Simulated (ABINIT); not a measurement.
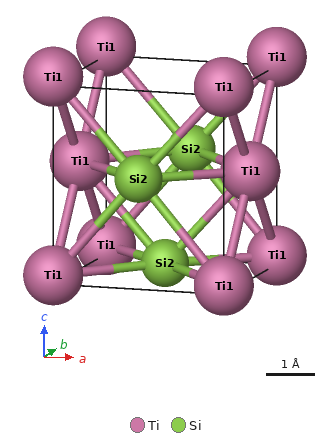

Fig. 1: The input geometry (ball-and-stick view of the cell 2 times as large as that of the calculation, set on its symmetry axes, seen slightly off an axis; atoms are numbered from 1 in the order of the input). An atom can appear more than once, as a periodic image.

**Optical-spectrum calculation, with input and output: TiSi (part 1 of 2)**

System: TiSi (2 atoms in the cell).
Method: Kohn-Sham DFT of a periodic cell, PBEsol, PseudoDojo NC SR PBEsol v0.4 stringent, no spin polarisation (ABINIT 10.8.3).

The structure derives from a Materials Project entry.

### What the program printed
```
.Version 10.8.3 of ABINIT
 DATASET    1 : space group Am m 2 (# 38); Bravais oC (1-face-center ortho.)
================================================================================
 Values of the parameters that define the memory need for DATASET  1.
     intxc =       0    ionmov =       0      iscf =       7    lmnmax =       6
     lnmax =       6     mgfft =      40  mpssoang =       3    mqgrid =    3001
     natom =       2  nloc_mem =       1    nspden =       1   nspinor =       1
    nsppol =       1      nsym =       4    n1xccc =    2501    ntypat =       2
    occopt =       3   xclevel =       2
       mpw =        2256          nfft =       36000          nkpt =         215
================================================================================
================================================================================

 DATASET    2 : space group Am m 2 (# 38); Bravais oC (1-face-center ortho.)
================================================================================
 Values of the parameters that define the memory need for DATASET  2.
     intxc =       0    ionmov =       0      iscf =      -3    lmnmax =       6
     lnmax =       6     mgfft =      40  mpssoang =       3    mqgrid =    3001
     natom =       2  nloc_mem =       1    nspden =       1   nspinor =       1
    nsppol =       1      nsym =       4    n1xccc =    2501    ntypat =       2
    occopt =       3   xclevel =       2
       mpw =        2256          nfft =       36000          nkpt =         215
================================================================================
================================================================================

 DATASET    3 : space group Am m 2 (# 38); Bravais oC (1-face-center ortho.)
================================================================================
 Values of the parameters that define the memory need for DATASET  3.
     intxc =       0    ionmov =       0      iscf =       7    lmnmax =       6
     lnmax =       6     mgfft =      40  mpssoang =       3    mqgrid =    3001
     natom =       2  nloc_mem =       1    nspden =       1   nspinor =       1
    nsppol =       1      nsym =       4    n1xccc =    2501    ntypat =       2
    occopt =       3   xclevel =       2
       mpw =        2256          nfft =       36000          nkpt =         215
================================================================================
================================================================================

--------------------------------------------------------------------------------
------------- Echo of variables that govern the present computation ------------
--------------------------------------------------------------------------------
 -outvars: echo values of preprocessed input variables --------
            acell      1.8897261259E+00  1.8897261259E+00  1.8897261259E+00 Bohr
              amu      4.78800000E+01  2.80855000E+01
          chkprim           0
      chksymtnons           0
             ecut      3.80000000E+01 Hartree
           getden1          0
           getden2          1
           getden3          0
           getwfk1          0
           getwfk2          0
           getwfk3          2
             iscf1          7
             iscf2         -3
             iscf3          7
                       outvar_i_n : Printing only first  50 k-points.
              ixc     -116133
           jdtset        1    2    3
                       outvar_i_n : Printing only first  50 k-points.
         kptrlatt        8    0    0      0   12    0      0    0   12
          kptrlen      5.74317854E+01
            natom           2
            nband1         12
            nband2         24
            nband3         20
           nbdbuf1          0
           nbdbuf2          4
           nbdbuf3          0
           ndtset           3
            ngfft          40      30      30
             nkpt         215
            nstep1         80
            nstep2        120
            nstep3         80
             nsym           4
           ntypat           2
                       prtocc : prtvol=0, do not print more k-points.
                       prtocc : prtvol=0, do not print more k-points.
                       prtocc : prtvol=0, do not print more k-points.
           occopt           3
        optdriver1          0
        optdriver2          0
        optdriver3          8
           prtden1          1
           prtden2          0
           prtden3          1
        prtebands           0
           prteig           0
           prtevk1          0
           prtevk2          0
           prtevk3          1
            prtwf1          0
            prtwf2          1
            prtwf3          1
            rprim      3.7989490000E+00  0.0000000000E+00  0.0000000000E+00
                       0.0000000000E+00  1.8066970000E+00  2.1394810000E+00
                       0.0000000000E+00 -1.8066970000E+00  2.1394810000E+00
          spgroup          38
           tolsym      1.00000000E-06
           tolvrs1     1.00000000E-12
           tolvrs2     0.00000000E+00
           tolvrs3     0.00000000E+00
           tolwfr1     0.00000000E+00
           tolwfr2     1.00000000E-12
           tolwfr3     0.00000000E+00
           tsmear      1.83746611E-03 Hartree
            typat      1  2
         wfk_task1          0
         wfk_task2          0
         wfk_task3          7
                       outvars : Printing only first  50 k-points.
           xangst      0.0000000000E+00  4.3249019713E-18  1.9185154023E-01
                       1.8994745000E+00  5.7164859302E-17  2.3819441028E+00
            xcart      0.0000000000E+00  8.1728802471E-18  3.6254686787E-01
                       3.5894865881E+00  1.0802592811E-16  4.5012220015E+00
             xred      0.0000000000E+00  4.4836000000E-02  4.4836000000E-02
                       5.0000000000E-01  5.5666400000E-01  5.5666400000E-01
            znucl       22.00000   14.00000

================================================================================

 chkinp: Checking input parameters for consistency, jdtset=   1.

 chkinp: Checking input parameters for consistency, jdtset=   2.

 chkinp: Checking input parameters for consistency, jdtset=   3.

================================================================================
== DATASET  1 ==================================================================

--- !DatasetInfo
iteration_state: {dtset: 1, }
dimensions: {natom: 2, nkpt: 215, mband: 12, nsppol: 1, nspinor: 1, nspden: 1, mpw: 2256, }
cutoff_energies: {ecut:  38.0, pawecutdg:  -1.0, }
electrons: {nelect:   1.60000000E+01, charge:   0.00000000E+00, occopt:   3.00000000E+00, tsmear:   1.83746611E-03, }
meta: {optdriver: 0, ionmov: 0, optcell: 0, iscf: 7, paral_kgb: 0, }
...

 Real(R)+Recip(G) space primitive vectors, cartesian coordinates (Bohr,Bohr^-1):
 R(1)=  7.1789732  0.0000000  0.0000000  G(1)=  0.1392957  0.0000000  0.0000000
 R(2)=  0.0000000  3.4141625  4.0430331  G(2)=  0.0000000  0.1464488  0.1236695
 R(3)=  0.0000000 -3.4141625  4.0430331  G(3)=  0.0000000 -0.1464488  0.1236695
 Unit cell volume ucvol=  1.9819095E+02 bohr^3
 Angles (23,13,12)=  8.03592231E+01  9.00000000E+01  9.00000000E+01 degrees

 getcut: wavevector=  0.0000  0.0000  0.0000  ngfft=  40  30  30
         ecut(hartree)=     38.000   => boxcut(ratio)=   2.00789

--- Pseudopotential description ------------------------------------------------
- pspini: atom type   1  psp file is ./Ti.upf
  22.00000  12.00000  180301                  znucl, zion, pspdat
12 -116133 2 -1 1586                          pspcod,pspxc,lmax,lloc,mmax
     nproj     2     2     2

- pspini: atom type   2  psp file is ./Si.upf
  14.00000   4.00000  180301                  znucl, zion, pspdat
12 -116133 2 -1 1510                          pspcod,pspxc,lmax,lloc,mmax
     nproj     2     2     2

   3.62142215E+02                                ecore*ucvol(ha*bohr**3)
--------------------------------------------------------------------------------

================================================================================

--- !BeginCycle
iteration_state: {dtset: 1, }
solver: {iscf: 7, nstep: 80, nline: 4, wfoptalg: 0, }
tolerances: {tolvrs: 1.00E-12, }
...

     iter   Etot(hartree)      deltaE(h)  residm     vres2
 ETOT  1  -63.500939952309    -6.350E+01 1.385E-01 5.062E+01
 ETOT  2  -63.496178575594     4.761E-03 1.464E-01 3.769E+02
 ETOT  3  -63.573729149551    -7.755E-02 1.448E-02 1.754E+01
 ETOT  4  -63.577512981887    -3.784E-03 1.292E-02 6.227E-02
 ETOT  5  -63.577538289989    -2.531E-05 6.158E-03 2.625E-03
 ETOT  6  -63.577539430253    -1.140E-06 4.793E-03 7.955E-04
 ETOT  7  -63.577539692598    -2.623E-07 3.706E-03 1.636E-05
 ETOT  8  -63.577539709917    -1.732E-08 2.304E-03 2.719E-06
 ETOT  9  -63.577539713043    -3.126E-09 3.105E-03 3.267E-07
 ETOT 10  -63.577539713656    -6.133E-10 2.748E-03 4.350E-09
 ETOT 11  -63.577539713780    -1.245E-10 3.080E-03 2.525E-10
 ETOT 12  -63.577539713809    -2.916E-11 2.118E-03 1.557E-10
 ETOT 13  -63.577539713817    -7.589E-12 1.923E-03 7.271E-14

 At SCF step   13       vres2   =  7.27E-14 < tolvrs=  1.00E-12 =>converged.

 Cartesian components of stress tensor (hartree/bohr^3)
  sigma(1 1)=  1.38546748E-04  sigma(3 2)=  0.00000000E+00
  sigma(2 2)=  1.37109096E-04  sigma(3 1)=  0.00000000E+00
  sigma(3 3)=  1.95322851E-04  sigma(2 1)=  0.00000000E+00

--- !ResultsGS
iteration_state: {dtset: 1, }
comment   : Summary of ground state results
lattice_vectors:
- [  7.1789732,   0.0000000,   0.0000000, ]
- [  0.0000000,   3.4141625,   4.0430331, ]
- [  0.0000000,  -3.4141625,   4.0430331, ]
lattice_lengths: [   7.17897,    5.29175,    5.29175, ]
lattice_angles: [ 80.359,  90.000,  90.000, ] # degrees, (23, 13, 12)
lattice_volume:   1.9819095E+02
convergence: {deltae: -7.589E-12, res2:  7.271E-14, residm:  1.923E-03, diffor: null, }
etotal    :  -6.35775397E+01
entropy   :   0.00000000E+00
fermie    :   3.70661950E-01
cartesian_stress_tensor: # hartree/bohr^3
- [  1.38546748E-04,   0.00000000E+00,   0.00000000E+00, ]
- [  0.00000000E+00,   1.37109096E-04,   0.00000000E+00, ]
- [  0.00000000E+00,   0.00000000E+00,   1.95322851E-04, ]
pressure_GPa:  -4.6189E+00
xred      :
- [  0.0000E+00,   4.4836E-02,   4.4836E-02, Ti]
- [  5.0000E-01,   5.5666E-01,   5.5666E-01, Si]
cartesian_forces: # hartree/bohr
- [ -0.00000000E+00,  -4.17264590E-20,   6.88675015E-04, ]
- [ -0.00000000E+00,   4.17264590E-20,  -6.88675015E-04, ]
force_length_stats: {min:   6.88675015E-04, max:   6.88675015E-04, mean:   6.88675015E-04, }
...

 Integrated electronic density in atomic spheres:
 ------------------------------------------------
 Atom  Sphere_radius  Integrated_density
    1        2.00000          9.58498728
    2        2.00000          1.73728209
================================================================================

 ----iterations are completed or convergence reached----

 Mean square residual over all n,k,spin=   32.962E-07; max=  19.233E-04
 reduced coordinates (array xred) for    2 atoms
       0.000000000000      0.044836000000      0.044836000000
       0.500000000000      0.556664000000      0.556664000000
 rms dE/dt=  2.2734E-03; max dE/dt=  2.7844E-03; dE/dt below (all hartree)
    1       0.000000000000     -0.002784311546     -0.002784311546
    2       0.000000000000      0.002784360270      0.002784360270
```

Run time: the ABINIT run behind this (2 atoms in its input) needed 4.6 min of wall time on one thread of Intel Xeon 6975P-C (Granite Rapids). The host was shared, so the time is rough.
